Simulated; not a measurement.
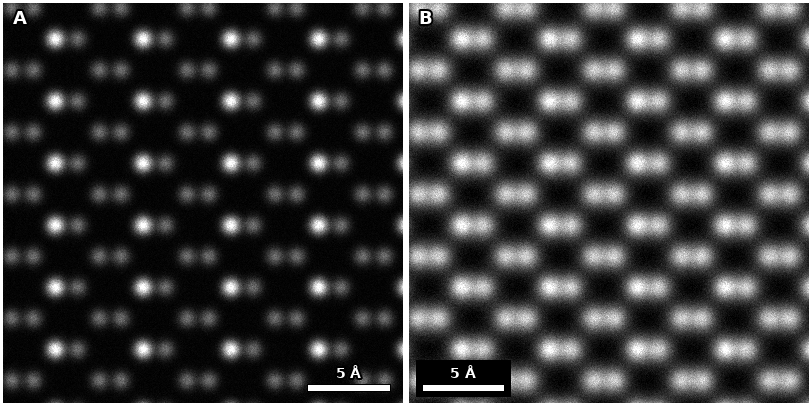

Two simulated images of the same area of Si$_{7}$Ge (P-43m, No. 215) along [110], with a probe of 0.88 Å. One is incoherent Z contrast (Z^1.7 per atom), the other the projected potential of neutral atoms blurred by the probe (iDPC-like, thin sample). Brightness is counted from the darkest point of the image. Shot noise was added. Model: a calculation's starting geometry.

Question: Which panel is which, and how can one tell?

Answer: A is the Z-contrast image and B the potential image. The columns of 2 Si per repeat reach about 39 % of the brightest peak (1 Ge + 1 Si) in A but about 81 % in B, mainly since the potential grows much more slowly with atomic number.

The PBE single point behind this (16 atoms in its input) took 4.3 s (wall time) on 4 threads (processor not recorded). The program was a development build.
